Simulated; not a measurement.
Cell and atoms:

Space group Fm-3m (No. 225). a = 8.230 Å, b = 8.230 Å, c = 8.230 Å, α = 90.00°, β = 90.00°, γ = 90.00°
| atom | site | symmetry | x | y | z |
| --- | --- | --- | --- | --- | --- |
| K | 8c | -43m | 0.2500 | 0.7500 | 0.7500 |
| Te | 4a | m-3m | 0.0000 | 0.0000 | 0.0000 |

Question: Before looking at a picture, describe the arrangement of atoms.

Answer: Its composition is K$_{2}$Te. The symmetry is that of Fm-3m (No. 225), on a face-centred cubic lattice. The structure is of the kind named antifluorite. One cell contains 8 K, 4 Te, 12 atoms in all. Each K is bonded to four Te in a tetrahedral arrangement at 3.56 Å. Each Te atom is coordinated by eight K in a cubic arrangement at 3.56 Å. The bonds build a three-dimensional framework.

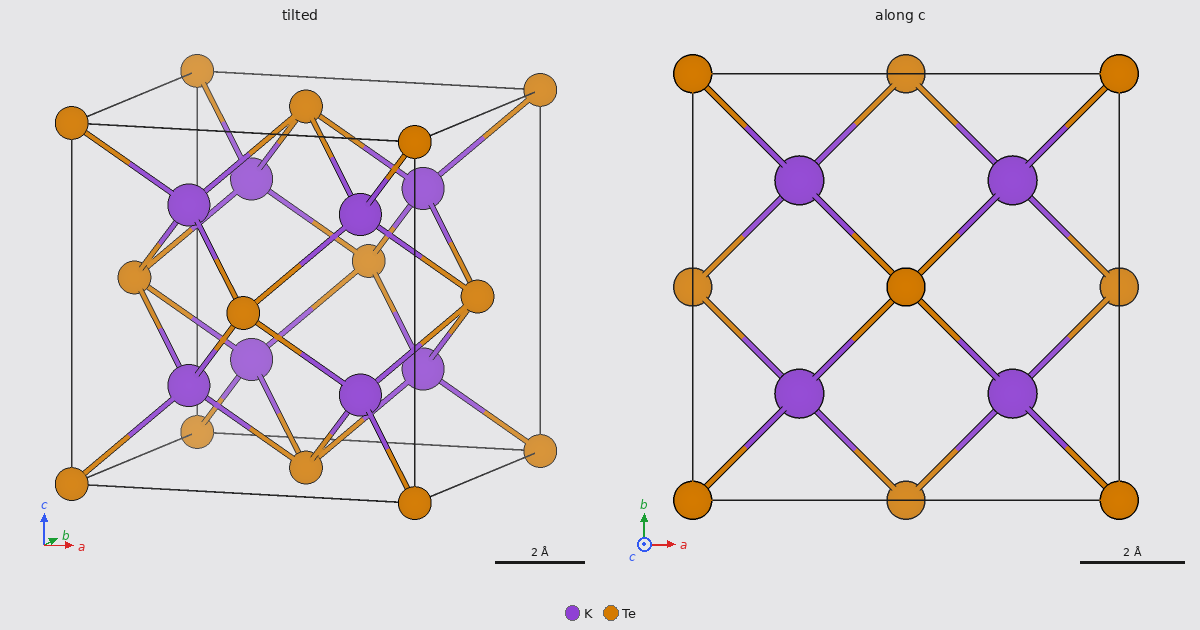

View slightly off an axis and along the c axis, drawn as a ball-and-stick model. Thin lines show the conventional unit cell, with boundary atoms drawn in all their periodic places. Colours: potassium purple, tellurium orange.

Its origin is a structure as deposited in the Crystallography Open Database. Earlier steps of the study may have refined or changed the cell and positions. The program was used for an electronic-structure calculation on it.

Run time: the run behind this (3 atoms in its input, 2 SCF iterations) took 6.7 s (wall time) on one thread of Intel Xeon Platinum 8259CL (Skylake/Cascade Lake). Command: `dft run input.yaml --threads 1 --pin off --max-ram 2560MiB --backend cpu --events-out ev --progress --plain --runs-dir out`. The host was shared, so the time is rough. The program was a development build.
